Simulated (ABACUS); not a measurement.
# A series of single points on CaC$_{2}$

System: CaC$_{2}$ (I4/mmm, 3 atoms in the cell).
Method: Kohn-Sham DFT of a periodic cell, PBEsol, PseudoDojo NC SR 0.4.1 PBEsol standard, no spin polarisation (ABACUS 3.10.1).

The 7 runs differ only in the geometry, by an even scaling of the cell at fixed fractional positions. The structure derives from a Materials Project entry.

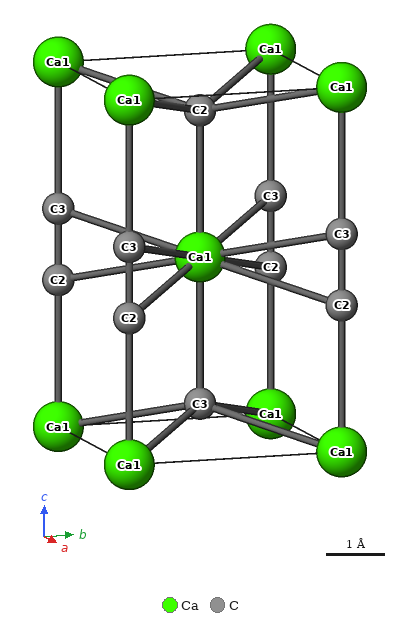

Figure 1. The structure of run 4 (ball-and-stick view of the cell 2 times as large as that of the calculation, set on its symmetry axes, seen slightly off an axis; atoms are numbered from 1 in the order of the input). An atom can appear more than once, as a periodic image.

**The input of run 4**
```
INPUT_PARAMETERS
suffix              CaC2
calculation         scf
basis_type          pw
pseudo_dir          ./
symmetry            1
dft_functional      pbesol
ecutwfc             82
pseudo_rcut         7
nspin               1
nbands              13
ks_solver           dav
smearing_method     fd
smearing_sigma      0.00367493
scf_thr             1e-08
scf_nmax            100
mixing_type         broyden
mixing_beta         0.7
cal_force           1
cal_stress          1
kpar                4
```

**File STRU of run 4**
```
ATOMIC_SPECIES
Ca 40.0780 Ca.upf
C 12.0110 C.upf

LATTICE_CONSTANT
1.8897261246

LATTICE_VECTORS
-1.9342985994 1.9342985994 3.2021112425
1.9342985994 -1.9342985994 3.2021112425
1.9342985994 1.9342985994 -3.2021112425

ATOMIC_POSITIONS
Direct

Ca
0.0
1
0.0000000000 0.0000000000 0.0000000000 1 1 1

C
0.0
2
0.4021072800 0.4021072800 0.0000000000 1 1 1
0.5978927200 0.5978927200 0.0000000000 1 1 1
```

**File KPT of run 4**
```
K_POINTS
0
Gamma
10 10 10 0 0 0
```

Command:
```bash
OMP_NUM_THREADS=1 mpirun -np 4 abacus > log
```

Run 5 differs from it as follows:
```diff
--1.9342985994 1.9342985994 3.2021112425
-1.9342985994 -1.9342985994 3.2021112425
-1.9342985994 1.9342985994 -3.2021112425
+-1.9471088972 1.9471088972 3.2233178952
+1.9471088972 -1.9471088972 3.2233178952
+1.9471088972 1.9471088972 -3.2233178952
```

**Results, with one run withheld**

| run | volume per atom (Å³) | free energy per atom, from the lowest run given (meV) | pressure (GPa) | gap on the mesh (eV) |
| --- | --- | --- | --- | --- |
| 1 | 15.016 | 11.86 | 5.24 | 1.07 |
| 2 | 15.335 | 3.69 | 2.88 | 1.12 |
| 3 | 15.655 | 0.00 | 0.74 | 1.16 |
| 4 | 15.974 | 0.38 | −1.20 | 1.21 |
| 5 | 16.294 | ? | ? | ? |
| 6 | 16.613 | 11.89 | −4.56 | 1.28 |
| 7 | 16.933 | 22.35 | −6.01 | 1.31 |

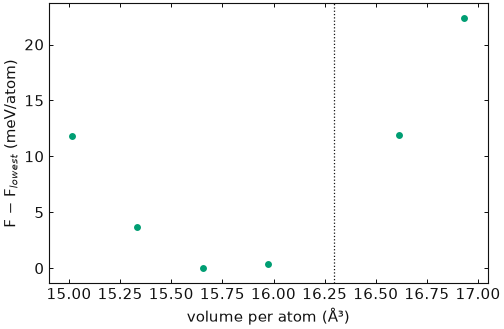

Figure 2. Free energy per atom of the runs given; the dotted line marks run 5.

Fit the runs given and predict run 5.

A cubic polynomial in V^(−2/3) (the Birch–Murnaghan form), fitted to the 6 runs given, misses them by at most 0.01 meV per atom. With x = V^(−2/3) − 0.15817 Å⁻², it reads F = −0.058071 − 657.43 x + 4.2558e+05 x² − 1.3101e+05 x³ (meV per atom). At run 5 it gives 4.47 meV per atom, and the run itself gives 4.46. The slope of the fit gives a pressure −dF/dV of −2.91 GPa there, and the run prints −2.97 GPa. The two needn't agree exactly: the fit is approximate, and the printed stress carries an error of its own. The fit has its minimum at 15.781 Å³ per atom, where V d²F/dV² gives 97 GPa. Cell shape and fractional positions are held, so this is the stiffness under even scaling; the relaxed bulk modulus wasn't computed. The gap on the mesh goes, without turning, from 1.07 eV in run 1 to 1.31 eV in run 7; run 5 has 1.24 eV. These are gaps of this functional on this mesh, which can miss the band edges; they aren't the measured gap.

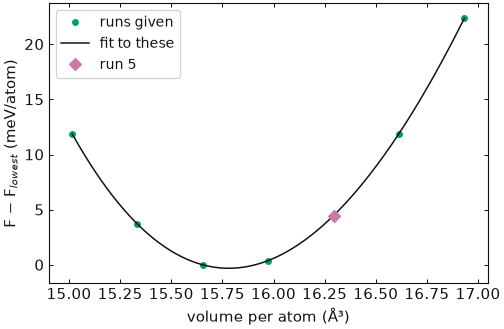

Figure 3. The fit and the withheld run.

**Some lines of the output (run 5)**
```
[...]
                          Volume (Bohr^3) = 329.868
                             Volume (A^3) = 48.8813
 E_Fermi        0.2623305508         3.5691902498
 E_Fermi        0.4197090886         5.7104351076
 E_Fermi        0.3910149467         5.3200312787
 E_Fermi        0.3976590480         5.4104289134
 E_Fermi        0.3978152757         5.4125545012
 E_Fermi        0.3979196328         5.4139743516
 E_KS(sigma->0) -101.2873726449      -1378.0854034197
 E_Fermi        0.3979476581         5.4143556563
 final etot is -1378.0854034 eV
 EFERMI = 5.4143556563 eV
 TOTAL-PRESSURE: -29.652237 KBAR
 !FINAL_ETOT_IS -1378.0854034489066180 eV
```

Cost: 7 timed runs behind this (PBEsol equation of state; inputs of 3 atoms) needed 38 to 39 s of wall time each (median 38 s), on 4 MPI ranks of Intel Xeon Platinum 8175M (Skylake/Cascade Lake). The hosts were shared with other jobs, which can slow a run.
